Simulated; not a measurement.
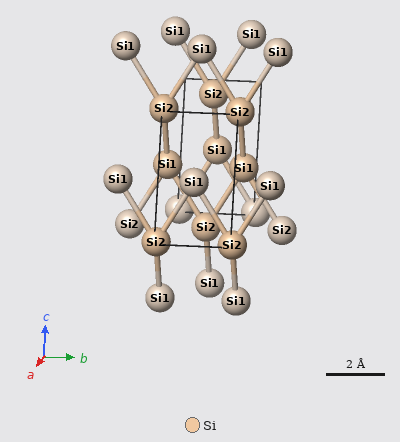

Fig. 1: The structure as given in the input (ball-and-stick view of the cell 2 times as large as that of the calculation, set on its symmetry axes, seen slightly off an axis; neighbours outside the cell are drawn fainter; atoms are numbered from 1 in the order of the input).

**Si: a changed input and its effect**

System: Si (C2/m, 2 atoms in the cell).
Method of run A: DFT PBE+D3(BJ), scalar-relativistic, plane waves, PAW, no spin polarisation.

The structure derives from a Materials Project entry. Text and figures count atoms from 1; the logs count them from 0 in places.

## Input file, run A
```yaml
crystal:
  lattice:
    - [0.0, -1.9005204428, -1.9005204428]
    - [-1.9005204428, 0.0, -1.9005204428]
    - [1.9005204428, 1.9005204428, -3.8010408856]
  atoms:
    - { symbol: Si, position: [0.5859295497, 0.3281591371, 0.4999817634] }
    - { symbol: Si, position: [-0.0859295497, 0.1718408629, 1.82366e-05] }
basis:
  ecutwfc: 420
kpoints:
  mp_grid: { grid: [24, 24, 26] }
hamiltonian:
  xc: pbe
  dispersion: d3bj
scf:
  occupations: { method: gaussian, width: 0.15 }
output:
  forces: true
  stress: true
  eigenvalues: true
```

Launched with:
```bash
dft run input.yaml --threads 2 --pin off --max-ram 5120MiB --backend cpu --events-out ev --progress --plain --runs-dir out
```

Hardware: 2 threads of Intel Xeon @ 2.70GHz, 189 GiB of memory available, shared host.

## Output, shortened to warnings, some set-up lines, iterations and results (run A)
```
Warning: crystal.symmetry: narrowed to the stabiliser of the k-point mesh — unitary ops 4 → 2; excluded 2 operations that carry a point of the 24×24×26 mesh (shift [0, 0, 0]) off the mesh (the run samples exactly the mesh kpoints.mp_grid names, as under crystal.symmetry.detect: false, and its converged state has the mesh's symmetry, not the crystal's; ε∞, the Born charges and the force constants …
Basis set: ecut = 420 eV, 549 PW (Γ), exchange–correlation on 36×36×64 points (8 copies of the dense FFT grid, shifted against one another)
Symmetry: 2 space group operations
k-points: 7492 of 14976
Initial density: superposition of atomic densities (neutral atoms: chi_scale 0, normalization atom), corrected by the library's trained network
[...]
SCF iter   1: F=—  HF=-1271.386096 eV  |F-HF|=—  |Δ(HF+E_count)|=         —  Δρ=2.56e-3  dr2=1.30e-3  ethr=1.77e-3  ⟨swp⟩=5.0  Hψ=453791  notcnv=0
SCF iter   2: F=—  HF=-1271.386204 eV  |F-HF|=—  |Δ(HF+E_count)|=   1.08e-4  Δρ=1.52e-3  dr2=4.52e-4  ethr=1.62e-5  ⟨swp⟩=1.3  Hψ=123714  notcnv=0
SCF iter   3: F=—  HF=-1271.386247 eV  |F-HF|=—  |Δ(HF+E_count)|=   4.36e-5  Δρ=1.08e-4  dr2=8.93e-6  ethr=5.65e-6  ⟨swp⟩=1.8  Hψ=77618  notcnv=0
SCF iter   4: F=—  HF=-1271.386239 eV  |F-HF|=—  |Δ(HF+E_count)|=   8.25e-6  Δρ=5.89e-5  dr2=1.09e-6  ethr=1.12e-7  ⟨swp⟩=2.1  Hψ=77978  notcnv=0
SCF iter   5: F=-1271.386239 eV  HF=-1271.386239 eV  |F-HF|=6.14e-10  |Δ(HF+E_count)|=   9.56e-9  Δρ=9.77e-6  dr2=1.97e-8  ethr=1.36e-8  ⟨swp⟩=2.3  Hψ=78117  notcnv=0
SCF iter   6: F=-1271.386239 eV  HF=-1271.386239 eV  |F-HF|=4.15e-10  |Δ(HF+E_count)|=   4.39e-9  Δρ=3.30e-6  dr2=2.54e-9  ethr=2.46e-10  ⟨swp⟩=2.9  Hψ=214328  notcnv=0
SCF 1 converged in 6 iterations: F = -1271.386239 eV  dr2 = 2.54e-9
SCF converged after 6 iterations
Free energy (F): -1271.386239 eV
Harris-Foulkes:  -1271.386239 eV  (|F-HF|=4.15e-10)
Internal energy: -1271.375899 eV  (E = F + TS)
E sigma→0 (E₀):  -1271.381069 eV
Entropy (-TS):   -0.010340 eV (-5.170 meV/atom)
Fermi energy:    11.406472 eV
--- Per-component energies (eV) ---
  E_band       = 43.943697
  E_kinetic    = 85.121449
  E_local      = 6.539312  (includes V_loc(G=0)·N_el)
  E_nonlocal   = 51.256305
  E_hartree    = 1.159923
  E_xc         = -113.207987
  E_vxc        = -97.223687  (∫ρ·V_xc dr)
  E_paw        = -1024.607780  (= ΣΔE_a)
  E_vpaw       = -4.069529  (= ΣTr[D̂ρ^β])
  E_aug_tail   = 0.000014  (compensation charges beyond the density's cutoff)
  E_ewald      = -276.731099
  E_disp       = -0.906036  (pairwise vdW)
  E_smearing   = -0.010340  (= −TS)
  E_closure    = 0.000000  (closes the sum)
  Σ components = -1271.386239   (vs F -1271.386239, Δ=0.00e0)
--- Forces (eV/Å), atoms counted from 1 ---
  atom   1  Si     0.26579604     0.49188814    -0.49096997
  atom   2  Si    -0.26579604    -0.49188814     0.49096997
  max |Σ_I F_I| component: 0.00e0 eV/Å
--- Stress (GPa, compression-positive) ---
        1.780463       4.685753      -4.724366
        4.685752       4.802764      -5.191563
       -4.724365      -5.191563       4.910779
  P = ⅓ Tr σ = 3.8313 GPa (38.313 kbar)
```

For run B the input was changed thus:
```diff
-    - { symbol: Si, position: [0.5859295497, 0.3281591371, 0.4999817634] }
-    - { symbol: Si, position: [-0.0859295497, 0.1718408629, 1.82366e-05] }
+    - { symbol: Si, position: [0.4892588063, 0.5214801079, 0.5000022796] }
+    - { symbol: Si, position: [0.0107411937, -0.0214801079, -2.2796e-06] }
```

Predict how the results change.

With the same functional and potentials, run B lies 27.3 meV per atom lower. The pressure goes from 3.83 to −0.46 GPa. The largest force goes from 0.744 to 0.007 eV/Å. The number of SCF iterations is the same.

## Output, shortened to warnings, some set-up lines, iterations and results (run B)
```
Warning: crystal.symmetry: narrowed to the stabiliser of the k-point mesh — unitary ops 4 → 2; excluded 2 operations that carry a point of the 24×24×26 mesh (shift [0, 0, 0]) off the mesh (the run samples exactly the mesh kpoints.mp_grid names, as under crystal.symmetry.detect: false, and its converged state has the mesh's symmetry, not the crystal's; ε∞, the Born charges and the force constants …
Basis set: ecut = 420 eV, 549 PW (Γ), exchange–correlation on 36×36×64 points (8 copies of the dense FFT grid, shifted against one another)
Symmetry: 2 space group operations
k-points: 7492 of 14976
Initial density: superposition of atomic densities (neutral atoms: chi_scale 0, normalization atom), corrected by the library's trained network
[...]
SCF iter   1: F=—  HF=-1271.440676 eV  |F-HF|=—  |Δ(HF+E_count)|=         —  Δρ=1.99e-3  dr2=6.86e-4  ethr=1.77e-3  ⟨swp⟩=5.1  Hψ=440104  notcnv=0
SCF iter   2: F=—  HF=-1271.440756 eV  |F-HF|=—  |Δ(HF+E_count)|=   7.97e-5  Δρ=1.21e-3  dr2=2.68e-4  ethr=8.58e-6  ⟨swp⟩=1.7  Hψ=125871  notcnv=0
SCF iter   3: F=—  HF=-1271.440778 eV  |F-HF|=—  |Δ(HF+E_count)|=   2.21e-5  Δρ=5.51e-5  dr2=9.95e-8  ethr=3.34e-6  ⟨swp⟩=2.0  Hψ=87324  notcnv=0
SCF iter   4: F=—  HF=-1271.440782 eV  |F-HF|=—  |Δ(HF+E_count)|=   4.58e-6  Δρ=5.52e-6  dr2=4.44e-9  ethr=1.24e-9  ⟨swp⟩=2.0  Hψ=88436  notcnv=0
SCF iter   5: F=-1271.440782 eV  HF=-1271.440782 eV  |F-HF|=5.68e-9  |Δ(HF+E_count)|=   6.87e-9  Δρ=2.48e-6  dr2=6.64e-9  ethr=5.55e-11  ⟨swp⟩=2.1  Hψ=81200  notcnv=0
SCF iter   6: F=-1271.440782 eV  HF=-1271.440782 eV  |F-HF|=3.39e-10  |Δ(HF+E_count)|=   1.74e-9  Δρ=6.59e-7  dr2=4.09e-10  ethr=5.55e-11  ⟨swp⟩=2.6  Hψ=218218  notcnv=0
SCF 1 converged in 6 iterations: F = -1271.440782 eV  dr2 = 4.09e-10
SCF converged after 6 iterations
Free energy (F): -1271.440782 eV
Harris-Foulkes:  -1271.440782 eV  (|F-HF|=3.39e-10)
Internal energy: -1271.430984 eV  (E = F + TS)
E sigma→0 (E₀):  -1271.435883 eV
Entropy (-TS):   -0.009799 eV (-4.899 meV/atom)
Fermi energy:    11.494686 eV
--- Per-component energies (eV) ---
  E_band       = 44.610727
  E_kinetic    = 84.273741
  E_local      = 8.947822  (includes V_loc(G=0)·N_el)
  E_nonlocal   = 50.802710
  E_hartree    = 0.697363
  E_xc         = -113.020311
  E_vxc        = -96.966272  (∫ρ·V_xc dr)
  E_paw        = -1024.346758  (= ΣΔE_a)
  E_vpaw       = -3.842014  (= ΣTr[D̂ρ^β])
  E_aug_tail   = 0.000014  (compensation charges beyond the density's cutoff)
  E_ewald      = -277.880495
  E_disp       = -0.905070  (pairwise vdW)
  E_smearing   = -0.009799  (= −TS)
  E_closure    = 0.000000  (closes the sum)
  Σ components = -1271.440782   (vs F -1271.440782, Δ=0.00e0)
--- Forces (eV/Å), atoms counted from 1 ---
  atom   1  Si     0.00405025    -0.00369170     0.00360651
  atom   2  Si    -0.00405025     0.00369170    -0.00360651
  max |Σ_I F_I| component: 0.00e0 eV/Å
--- Stress (GPa, compression-positive) ---
       -0.490520      -0.030940       0.058904
       -0.030940      -0.436430       0.057330
        0.058904       0.057330      -0.455524
  P = ⅓ Tr σ = -0.4608 GPa (-4.608 kbar)
```

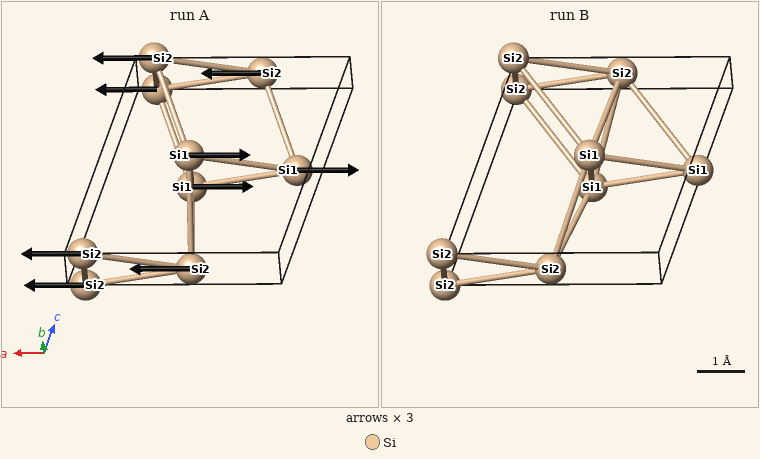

Fig. 2: The two input geometries at one scale (ball-and-stick view of the cell 2 times as large as that of the calculation, set on its symmetry axes, seen at an oblique angle). The black arrows on the first give the shifts of the atoms relative to the cell, with their mean removed, magnified 3 times. The largest moves, 0.45 Å, are those of Si1 and Si2. (The mean shift of all atoms is removed.) The cell doesn't change. Among the contacts that change: Si1–Si2 3.217 → 2.631 Å.

## The two runs side by side

| quantity | run A | run B |
| --- | --- | --- |
| outcome | converged | converged |
| free energy per atom (eV) | −635.6931 | −635.7204 |
| energy per atom, smearing taken to zero (eV) | −635.6905 | −635.7179 |
| gap on the mesh (eV) | 0.00 | 0.00 |
| pressure (GPa) | 3.83 | −0.46 |
| largest force (eV/Å) | 0.744 | 0.007 |
| SCF iterations | 6 | 6 |
| irreducible k-points | 7492 | 7492 |
| plane waves at Γ | 549 | 549 |
| wall time (shared host) | 64 s | 50 s |

For both runs: Warnings: the k-point mesh lowers the symmetry that the run can use.
